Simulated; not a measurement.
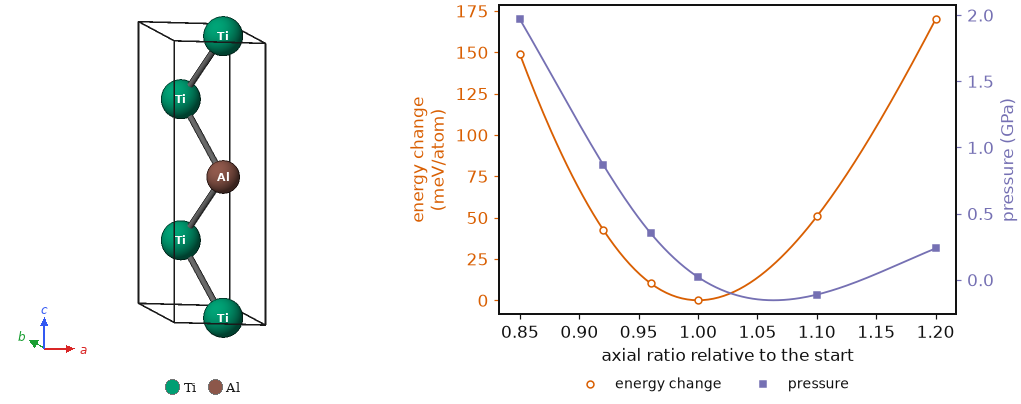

The figure shows the energy change and pressure against relative axial ratio for Ti₃Al, space group P-6m2 (No. 187). The cell is drawn beside the plot.

Starting cell:
```
CELL_PARAMETERS angstrom
2.92143 0.00000 0.00000
-1.46071 2.53003 0.00000
0.00000 0.00000 9.20101
ATOMIC_POSITIONS crystal
Ti 0.66667 0.33333 0.00000
Ti 0.33333 0.66667 0.75039
Ti 0.33333 0.66667 0.24961
Al 0.66667 0.33333 0.50000
```

How it was computed, with an electronic-structure code: deformation of a crystal at fixed volume, lengths along the axis scaled against those across it, fractional coordinates fixed, by plane-wave density functional theory with PAW datasets, free energies less that of the undisturbed cell, pressure positive in compression; scalar-relativistic. Level: r2SCAN, no spin polarisation.

- wave cutoff: 500 eV
- k mesh: 24×24×6
- occupations: Gaussian
- smearing width: 0.15 eV
- k shift: (0, 0, 0) (mesh steps)
- start: relaxed
- path: axial
- axis direction: (0, 0, 1) (Cartesian unit vector)

> Where is the energy change lowest, and are there other minima?

The lowest computed point is at relative axial ratio 1.00 (0 meV/atom), and no other minimum shows.

> Read off the course of the pressure.

It goes from 1.967 GPa at relative axial ratio 0.85 to 0.237 GPa at 1.20, not monotonically, with a low of −0.112 GPa at 1.10, and changes sign near 1.02 and 1.13.

Keep in mind: the atomic fractions, and in a volume scan the shape, are frozen while scaling, which makes layered, chain and framework solids too stiff.

Cost: 6 of the runs behind this (r2SCAN single point; inputs of 4 atoms) needed 1.9 to 2.9 min of wall time each (median 2.5 min), on one thread of Intel Xeon at 2.5 GHz (Skylake/Cascade Lake). Launch command: `dft run input.yaml --threads 1 --pin off --max-ram 2560MiB --backend cpu --events-out ev --progress --plain --runs-dir out`. The hosts were shared, and the program was a development build.
